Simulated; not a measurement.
Al$_{2}$As$_{2}$O (slab)

Input

```
crystal:
  lattice:
    - [4.0049767168, 0.0, 0.0]
    - [-2.0024883584, 3.4684115783, 0.0]
    - [0.0, 0.0, 21.3465725145]
  atoms:
    - { symbol: As, position: [0.0, 0.0, 0.1873837122] }
    - { symbol: Al, position: [0.3333333333, 0.6666666667, 0.2256808416] }
    - { symbol: As, position: [0.3333333333, 0.6666666667, 0.3496634942] }
    - { symbol: Al, position: [0.6666666667, 0.3333333333, 0.376949157] }
    - { symbol: O, position: [1.1111111111, 0.5555555556, 0.4940639771], spin: 2.0 }
basis:
  ecutwfc: 420
kpoints:
  mp_grid: { grid: [9, 9, 1] }
hamiltonian:
  xc: pbe
  pseudopotentials: { kind: paw, paw: { folder: soft_1 } }
  dispersion: d3bj
scf:
  occupations: { method: gaussian, width: 0.05 }
output:
  forces: true
  eigenvalues: true
  populations: true
  write_density: true
  write_potential: true
  elf: true
  volumetric_format: npy
magnetization:
  spin_polarized: true
efield:
  axis: 3
  dipole_correction: true
  ramp_width: 0.04
```

Command:

```sh
dft run input.yaml --threads 1 --pin off --max-ram 3072MiB --backend cpu --events-out ev --progress --plain --runs-dir out
```

A point of a scan over the structure, not its minimum; not relaxed (largest force 1.4 eV/Å); PAW files of the earlier set (soft_1); spin-polarised.

Theory: DFT PBE+D3(BJ), scalar-relativistic, plane waves, PAW.

Core electrons are frozen (PAW), and the valence fields are smoothed inside the atomic spheres.

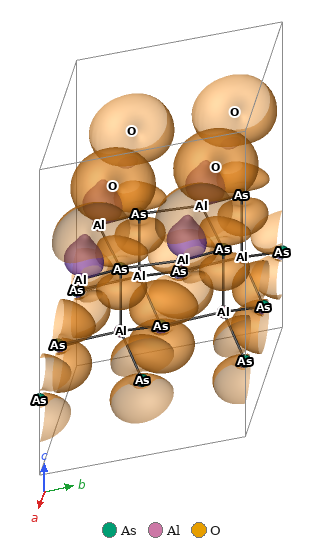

Figure 1. Isosurfaces of the spin density (up minus down) at +0.008 (orange) and −0.008 e/Å³ (purple), seen at an oblique angle. Sticks mark near contacts.

Question: Describe the spin distribution.

Answer: The largest spin moments sit on O: +1.5 μB in one cell of 5 atoms, with smaller moments on other sites: As (up to +0.12 μB): a single local moment. The cell of the calculation (5 atoms) carries 2.0 μB of net spin moment.

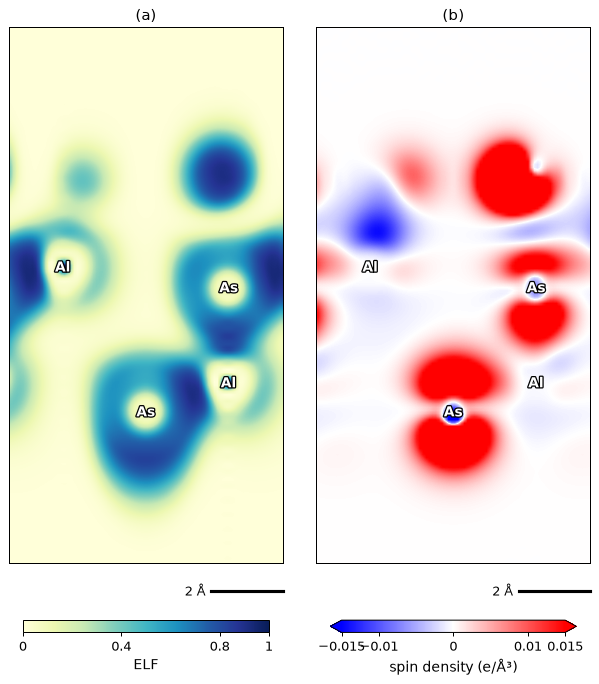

Figure 2. (a) electron localisation function; (b) spin density on the (110) plane of the calculation cell, a cut from vacuum to vacuum.

Question: Describe what can be read from this map.

Answer:
- The section cuts through As and Al sites.
- Atoms just off the plane (O, 0.7 Å away) can leave unmarked features too.
- Al–As (2.45 Å): the ELF peaks at about 0.90 between the atoms.
- Al–As (2.65 Å): the ELF peaks at about 0.85 between the atoms.
- The ELF also peaks beside As, away from the bonds: non-bonding electrons, paired or unpaired.

Question: Metal or insulator at this level of theory?

Answer: It is gapless in this calculation (a metal or semimetal).

Cost: the PBE+D3(BJ) single point behind this (5 atoms in its input) needed 98 s on one thread of Arm Neoverse V2, with a peak memory of 0.62 GiB. The host was shared, so the time is rough. The program was a development build.
